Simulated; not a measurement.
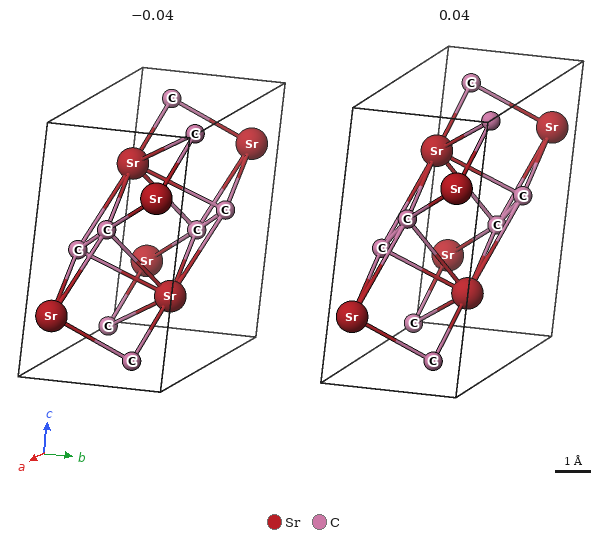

A crystal of SrC2 (set up in C2/c), under uniaxial strain along c (a, b and atoms relaxed), with energies (extrapolated to zero smearing) counted from the relaxed crystal, which is the row at zero. The picture shows the first and the last member. The picture is a ball-and-stick view of the cell of the calculation, seen slightly off an axis.

Computed with an electronic-structure code: DFT PBEsol, scalar-relativistic, plane waves, PAW. (plane-wave cutoff 420 eV; k-point mesh 4 × 6 × 4; occupations gaussian; smearing width 0.02 eV; no spin polarisation; force threshold 0.008 eV/Å)

| strain | energy (meV/atom) | a (Å) | b (Å) | c (Å) | band gap (eV) |
| --- | --- | --- | --- | --- | --- |
| −0.04 | 2.01 | 6.941 | 4.498 | 7.418 | 1.92 |
| −0.02 | ? | ? | ? | ? | ? |
| 0.0 | 0.00 | 6.955 | 4.368 | 7.727 | 2.02 |
| 0.02 | 0.52 | 6.960 | 4.315 | 7.882 | 2.13 |
| 0.04 | 2.17 | 6.964 | 4.268 | 8.036 | 2.25 |

One row is withheld. What does the calculation give there?

A parabola through three neighbouring rows (−0.04, 0.0, 0.02) gives, with Lagrange weights, (0.3333)(2.01) + (1.0000)(0.00) + (−0.3333)(0.52) = 0.50 meV/atom. The calculation gives 0.51 meV/atom (a = 6.946 Å, b = 4.429 Å, c = 7.573 Å). The estimate is 0.01 meV/atom too low. For the gap a parabola through the rows −0.04, 0.0, 0.02 gives 1.95 eV, and the calculation 1.94 eV (semilocal gaps, lower than measured ones as a rule). From the first member to the last: C–Sr 3.156 → 3.454 Å, C–Sr 3.028 → 2.858 Å, C–Sr 2.899 → 2.976 Å.

The whole series:

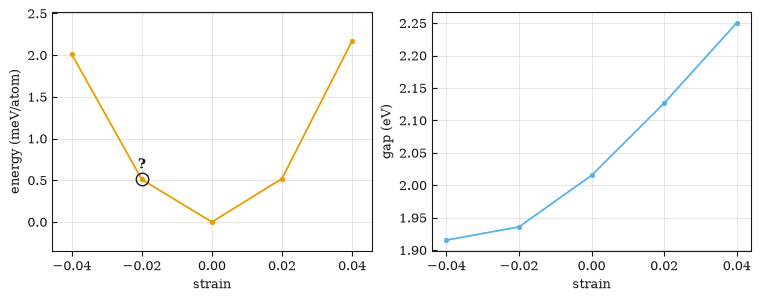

Whether another phase lies lower wasn't checked.

Wall time of the runs with 12 atoms in the input, where recorded: PBEsol single point, 21 s; PBEsol cell relaxation (4 runs), 3.6 to 5.5 min each. They ran on one thread of Intel Xeon Platinum 8259CL (Skylake/Cascade Lake). Launch command: `dft run input.yaml --threads 1 --pin off --max-ram 2560MiB --backend cpu --events-out ev --progress --plain --runs-dir out`. The times give a sense of scale, and aren't a controlled comparison. The hosts were shared, and the program was a development build.
